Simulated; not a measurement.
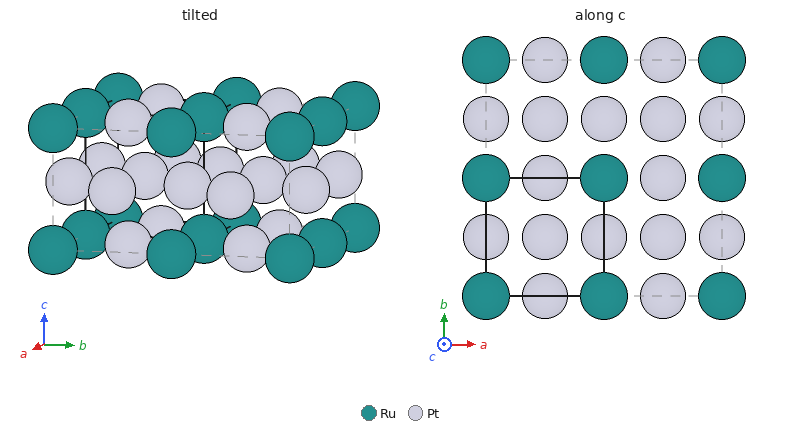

Shown here is a spheres-only view of the crystal, taken slightly off an axis and along the c axis. 2×2×1 cells are drawn; the solid outline is the conventional unit cell. Cell: a = 3.879 Å, b = 3.879 Å, c = 3.879 Å, α = 90.00°, β = 90.00°, γ = 90.00°.

Characterise what is shown.

The solid is RuPt3. It is primitive cubic, space group Pm-3m (No. 221). Prototype: Cu₃Au (L1₂) type. With Z = 1, the cell contains 1 Ru, 3 Pt. The neighbours of Ru are twelve Pt in a cuboctahedral arrangement at about 2.7 Å. Around each Pt lie eight Pt and four Ru in a cuboctahedral arrangement (about 2.7 Å to Pt, 2.7 Å to Ru).

Starting structure: a structure as deposited in the Crystallography Open Database, with elements exchanged, so it need not be a known form of the compound. The geometry comes from a coarse first relaxation with DFT PBEsol, scalar-relativistic, plane waves, PAW.

Timing: the PBEsol cell relaxation behind this (4 atoms in its input) took 14 s of wall time on one thread of Arm Neoverse V2, with a peak memory of 0.35 GiB. The host was shared with other jobs. The program was a development build.
